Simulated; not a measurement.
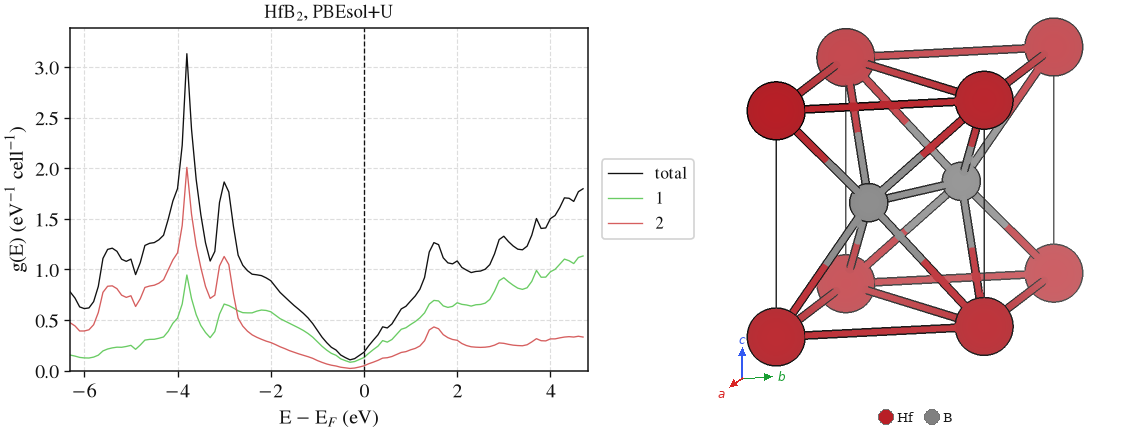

Density of states, beside the structure. Energies are counted from the Fermi level. The partial curves are projected on Löwdin-orthogonalised atomic shells.

Structure: AlB2-type HfB₂, space group P6/mmm, 3 atoms in the cell; a = 3.140 Å, c = 3.480 Å (hexagonal axes).

PBEsol, Hf d U = 1 eV, built-in PAW, no spin polarisation, no spin-orbit coupling, 10×10×8 k mesh in the self-consistent step, 420 eV cutoff, Fermi-Dirac smearing of 0.05 eV.

Q: Assign each number in the legend. The candidates: B p, Hf d.

A: 1 is Hf d; 2 is B p.

Q: Metal or insulator, and how many states lie at the Fermi level?

A: It is a metal. The density of states at the Fermi level is about 0.2 per eV and cell (mean within 0.25 eV), or 0.066 per atom.

The density of states comes from the program's own step for it, whose mesh and broadening can differ from those of the self-consistent step. Spin-orbit coupling is left out, which matters for Hf. The PAW data sets were made with another functional. The cell is at −3 GPa in this functional.

The run behind this (3 atoms in its input) took 5.9 s on 2 threads of Intel Xeon Platinum 8259CL (Skylake/Cascade Lake), with a peak memory of 0.44 GiB. Launch command: `dft run input.yaml --threads 2 --pin off --max-ram 5632MiB --backend cpu --events-out ev --progress --plain --runs-dir out`. The host was shared, and the program was a development build.
